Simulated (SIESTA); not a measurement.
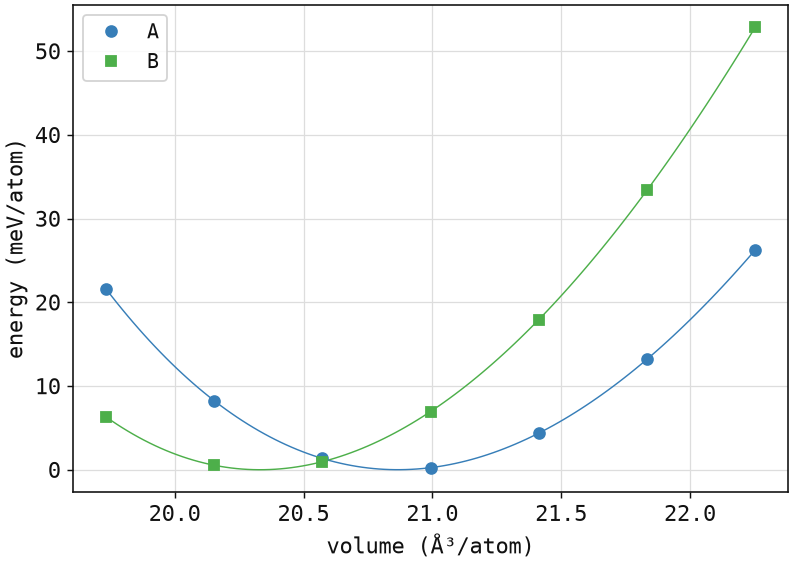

The figure shows the energy against volume, with one curve for each functional, for HfS₃ (space group P2_1/m). The labels are replaced by letters. In alphabetical order the cases are: LDA; PBEsol.

How it was computed, with SIESTA 5.4.2: DFT in numerical atomic orbitals with pseudopotentials, no spin polarisation; energies at scaled volumes of the given cell, shape and fractions fixed, counted from the fit's minimum, third-order Birch-Murnaghan fit. All runs: no spin polarisation.

| setting | value |
| --- | --- |
| k mesh | 4×5×2 |
| occupations | Fermi–Dirac |
| smearing width | 0.05 eV |
| potentials | PseudoDojo 0.4 standard, converted to PSML, two zetas on semicore shells |

### Which letter stands for which functional?

A: PBEsol; B: LDA.

Limits of the calculation: mulliken charges of long orbitals; short basis over semicore shells; the atomic fractions, and in a volume scan the shape, are frozen while scaling, which makes layered, chain and framework solids too stiff.

Time and hardware: 16 timed runs behind this (inputs of 8 atoms) took 84 s to 11 min of wall time each (median 92 s), on one thread of AMD EPYC 9R45 (Zen 5). The hosts were shared, so the times are rough.
